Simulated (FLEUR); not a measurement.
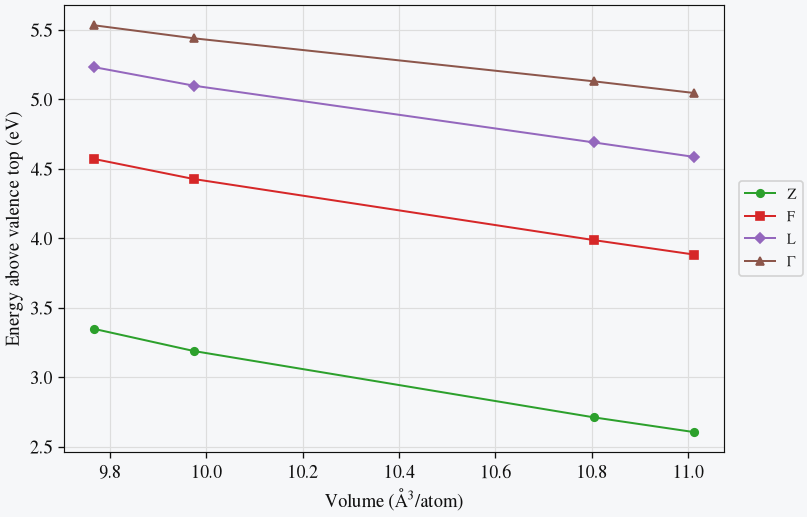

Lowest conduction level at each named k point, counted from the valence-band top at Z. In reduced coordinates of the cell that was run, Z is (0.5, 0.5, 0.5), F is (0.5, 0.5, 0) and L is (0.5, 0, 0).

System: MgO$_{2}$, space group R-3m (No. 166), 3 atoms in the primitive cell. The cell is scaled at fixed shape and fractional positions. At 10.81 Å³/atom, a = 3.252 Å, c = 10.620 Å (hexagonal axes). Level of theory: r2SCAN, all-electron, no spin polarisation, no spin-orbit coupling, 10×10×10 k mesh; code FLEUR MaX-R8.1 (later development tree).

**How does each level move from 9.77 Å³/atom to 11.01 Å³/atom?**

Z falls by 0.75 eV, F falls by 0.69 eV, L falls by 0.65 eV and Γ falls by 0.49 eV.

**Which of these conduction levels is lowest, and does that change?**

The lowest is the one at Z, over the whole range, so among these points the gap stays direct.

**What are the deformation potentials dE/d ln V?**

Straight lines against ln V have slopes of −6.1 eV at Z, −5.7 eV at F, −5.3 eV at L and −4.0 eV at Γ.

The values:
| volume | Z (eV) | F (eV) | L (eV) | Γ (eV) |
| --- | --- | --- | --- | --- |
| 9.77 Å³/atom | 3.35 | 4.57 | 5.23 | 5.53 |
| 9.97 Å³/atom | 3.19 | 4.43 | 5.10 | 5.44 |
| 10.81 Å³/atom | 2.71 | 3.99 | 4.69 | 5.13 |
| 11.01 Å³/atom | 2.60 | 3.88 | 4.58 | 5.04 |

The meta-GGA is that of a development version, with a GGA for the radial functions and cores and without core tails. LDA, GGA and most meta-GGA functionals understate gaps. The cell comes from a database of computed structures, and whether it is the stable form of this composition wasn't checked.

Cost: 4 timed runs behind this (r2SCAN equation of state; inputs of 3 atoms) took 6.7 to 12 min of wall time each, on one thread of Arm Neoverse V1. Launch command: `inpgen -f crystal.txt -profile fastHighL; fleur_MPI`. The hosts were shared with other jobs.
